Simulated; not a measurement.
System: CdTe, space group F-43m (No. 216).

Starting cell:
```xyz
2
Lattice="0.0000 3.2779 3.2779 3.2779 0.0000 3.2779 3.2779 3.2779 0.0000" Properties=species:S:1:pos:R:3 pbc="T T T"
Cd    0.0000    0.0000    0.0000
Te    1.6389    1.6389    1.6389
```

Calculation: third-order Birch-Murnaghan fit to density functional energies at scaled volumes of the given relaxed cell, shape and atoms relaxed at each volume (as far as symmetry leaves them free); energies count from the fitted minimum; plane waves with PAW datasets, Γ-centred k mesh. Level: r2SCAN, no spin polarisation.

wave cutoff 500 eV; k mesh 8×8×8; occupations Gaussian; smearing width 0.02 eV.

Predict the energy above the minimum and pressure against volume. The volume takes the values 30.993, 32.050, 33.107, 34.163, 35.220, 36.276, 37.333, 38.742 Å³/atom.

A third-order Birch–Murnaghan fit gives V0 = 35.25 Å³/atom, B0 = 40.3 GPa and B′ = 4.6. The energy above the minimum is 82.3 meV/atom at volume 30.993 Å³/atom and 36.4 meV/atom at 38.742 Å³/atom; the lowest computed point is at volume 35.220 Å³/atom (0.0 meV/atom), and no other minimum shows. The pressure falls from 6.99 GPa at volume 30.993 Å³/atom to −3.06 GPa at 38.742 Å³/atom, and changes sign near 35.2 Å³/atom.

```
volume (Å³/atom)  energy above the minimum (meV/atom)  pressure (GPa)
          30.993                                 82.3            6.99
          32.050                                 43.7            4.78
          33.107                                 18.4            2.93
          34.163                                  4.5            1.36
          35.220                                  0.0            0.03
          36.276                                  3.6           -1.08
          37.333                                 13.9           -2.03
          38.742                                 36.4           -3.06
```

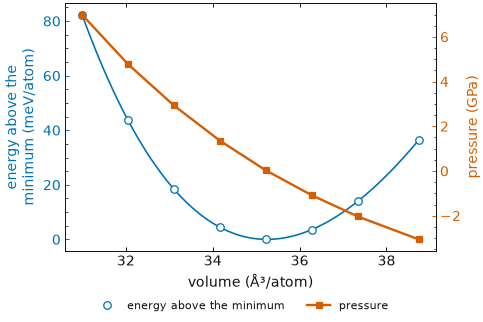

Wall times with 2 atoms in the input, where recorded: r2SCAN single point (7 runs), 8.4 to 12 s each; r2SCAN cell relaxation, 71 s. They ran on one thread of Arm Neoverse V1 or Intel Xeon Platinum 8488C (Sapphire Rapids). Launch command: `dft run input.yaml --threads 1 --pin off --max-ram 2560MiB --backend cpu --events-out ev --progress --plain --runs-dir out`. The times give a sense of scale, and aren't a controlled comparison. The hosts were shared, so the times are rough. The program was a development build.
